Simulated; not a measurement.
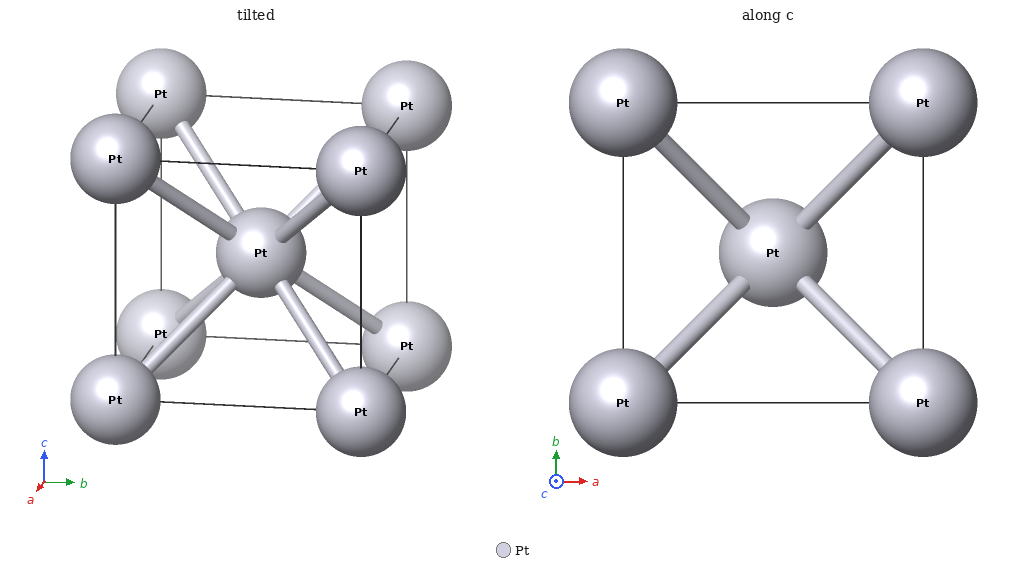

Ball-and-stick drawing of the structure, looking slightly off an axis and along the c axis. The box is the conventional unit cell; atoms on or close to its faces, edges and corners are drawn wherever they repeat.

A stick is drawn for Pt–Pt up to 3.07 Å (cut-off distances).

> Count the atoms in the cell.

2 (platinum), counting shared atoms by their share.

> State the lattice type.

Body-centred cubic.

> Which of the 230 space groups is it?

Im-3m (No. 229), with Pt on 2a.

> Which prototype does it follow?

Body-centred cubic (W type).

> Give the coordination environment of Pt.

Each Pt has eight Pt in a cubic arrangement.

> Is the bonded network molecular, chain-like, layered or three-dimensional?

The bonds build a three-dimensional framework.

Provenance: a structure listed in the Materials Project. Earlier steps of the study may have refined or changed the cell and positions. An electronic-structure calculation with the program was run on it.

Time and hardware: the run behind this needed 5.1 s of wall time on one thread of Arm Neoverse V2, with a peak memory of 0.34 GiB. The command was `dft run input.yaml --threads 1 --pin off --max-ram 3072MiB --backend cpu --events-out ev --progress --plain --runs-dir out`. The host was shared, and the program was a development build.
